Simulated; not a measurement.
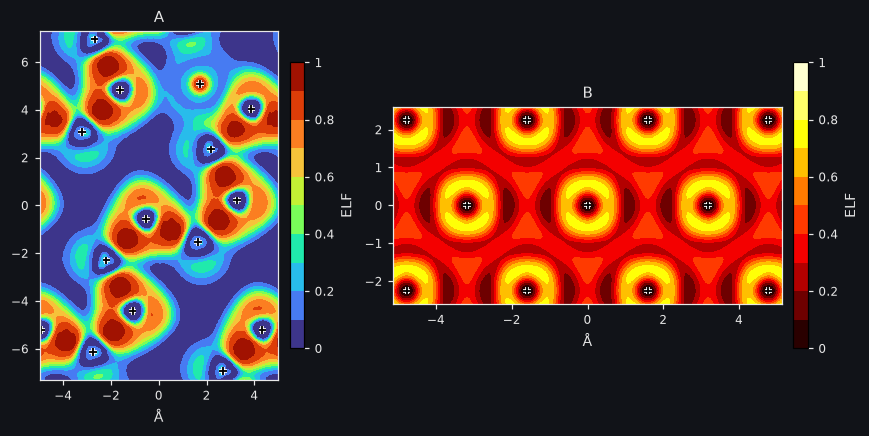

The electron localisation function of 2 systems, each on a plane through atoms (crosses mark nuclei in the plane).

These are results of an electronic-structure code, DFT PBE, scalar-relativistic, plane waves, PAW, not measurements.

System 1: W, the (110) plane of the conventional cell. Space group Im-3m.

System 2: Al18CuP18 (cell with a defect), the (11̄0) plane of the calculation cell. The program warned that a starting moment wasn't kept; spin-polarised.

### Which map belongs to which system?

Panel A is system 2, Al18CuP18: the plane holds Al, P and Cu. Al–P (2.37 Å): the ELF peaks at about 0.95 between the atoms. Panel B is system 1, W: the plane holds W. W–W (2.76 Å): the ELF is about 0.40 at the midpoint.

Wall times: PBE cell relaxation, 2.5 s; PBE relaxation (37 atoms), 5.4 min. They ran on 4 threads of Arm Neoverse V2. The times give a sense of scale, and aren't a controlled comparison. The hosts were shared with other jobs. The program was a development build.
